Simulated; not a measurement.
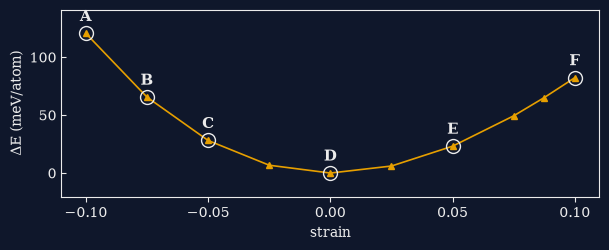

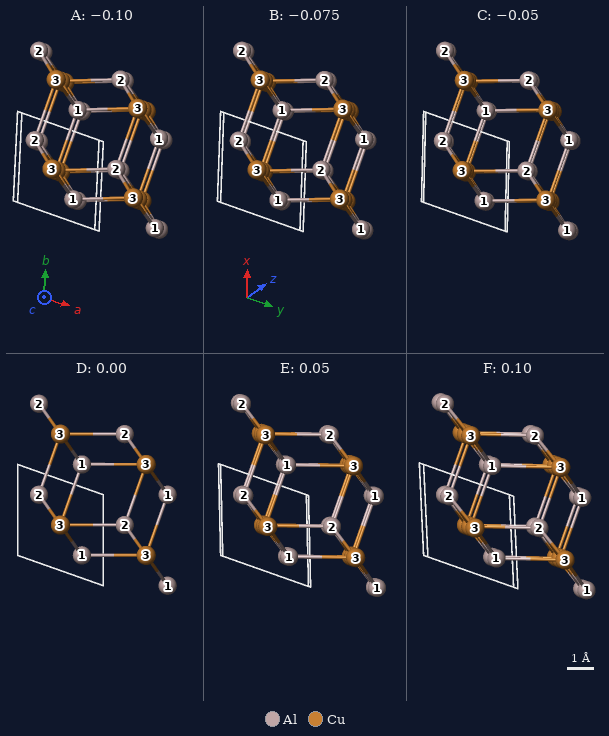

Crystalline Al₂Cu (Fm-3m): the cell is strained along y alone, with the atoms kept at their fractional coordinates. x, y and z are the Cartesian axes of the input. The lettered frames are marked on the plot. The picture is a ball-and-stick view of the cell of the calculation, repeated 2 × 2 × 2 with one cell outlined, seen along the c axis.

Theory: DFT PBEsol, scalar-relativistic, plane waves, PAW. Settings: plane-wave cutoff 420 eV; k-point mesh 16 × 16 × 16; occupations gaussian; smearing width 0.15 eV; no spin polarisation. Energies (free energies at the smearing named) are counted from the relaxed crystal.

What does the scan show?

Answer. The lowest computed point lies at the strain 0.00 (0.0 meV/atom). At the ends of the scan the energy is 120.4 meV/atom (−0.10) and 82.3 meV/atom (0.10). The distortion takes the space group from Fm-3m to Immm. At the strain −0.10 the cell of the drawing goes a 4.049 → 3.952 Å, b 4.049 → 3.952 Å, c 4.049 → 3.952 Å, α 120.0° → 118.4°, β 120.0° → 125.1°, γ 90.0° → 87.1°.

The computed points:

```tsv
strain	ΔE (meV/atom)
−0.1000	120.4
−0.0750	65.5
−0.0500	28.1
−0.0250	6.7
0.0000	0.0
0.0250	6.1
0.0500	23.2
0.0750	49.4
0.0875	65.1
0.1000	82.3
```

Time and hardware: 9 of the runs behind this (PBEsol single point; inputs of 3 atoms) needed 5.9 to 8.8 s of wall time each (median 6.8 s), on one thread of AMD EPYC 9R45 (Zen 5). Launch command: `dft run input.yaml --threads 1 --pin off --max-ram 2560MiB --backend cpu --events-out ev --progress --plain --runs-dir out`. The hosts were shared, and the program was a development build.
